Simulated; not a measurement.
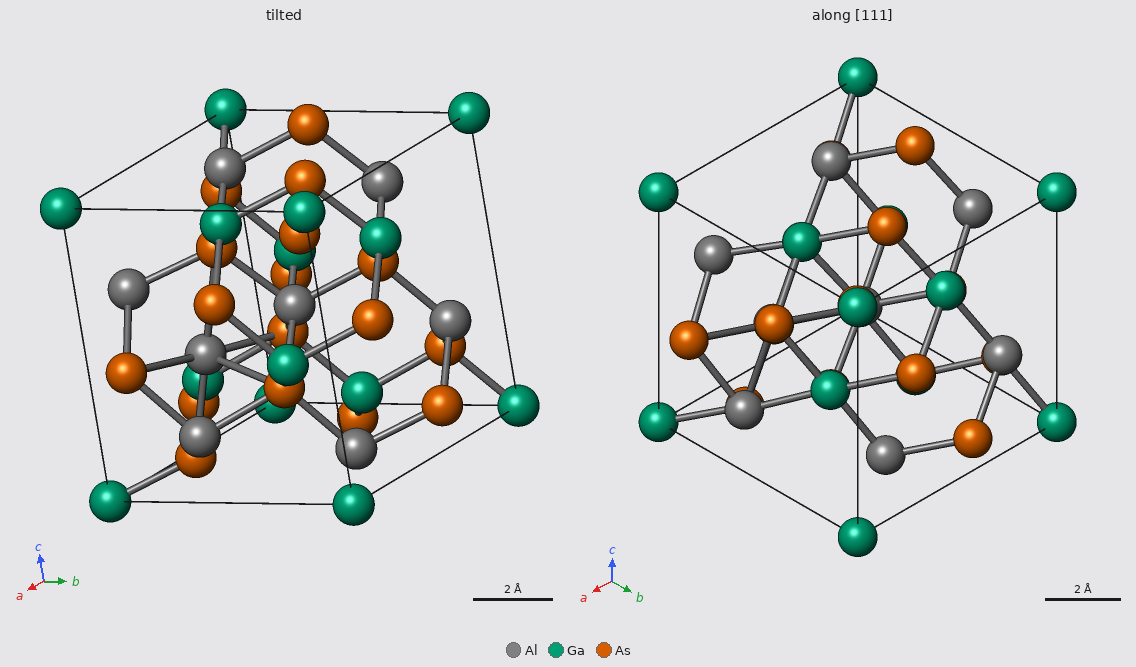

We look at a ball-and-stick model of the crystal slightly off an axis and along [111]. One simulation cell is framed, with atoms on its boundary repeated. Cell: a = 9.071 Å, b = 9.071 Å, c = 9.071 Å, α = 72.55°, β = 72.55°, γ = 72.55°.

Give a description of the structure.

- The solid is Al$_{8}$Ga$_{7}$As$_{14}$.
- Symmetry: P1 (translations only).
- Atoms per cell: 29 (8 Al, 7 Ga, 14 As).
- The bonds build a three-dimensional framework.

It goes back to a structure listed in the Materials Project, repeated into a supercell with a point defect put in. The atoms were relaxed in a fixed cell with DFT PBE, scalar-relativistic, plane waves, PAW.

Run time: the PBE relaxation behind this (29 atoms in its input) needed 7.1 min of wall time on 4 threads of Arm Neoverse V2, with a peak memory of 2.9 GiB. The host was shared with other jobs. The program was a development build.
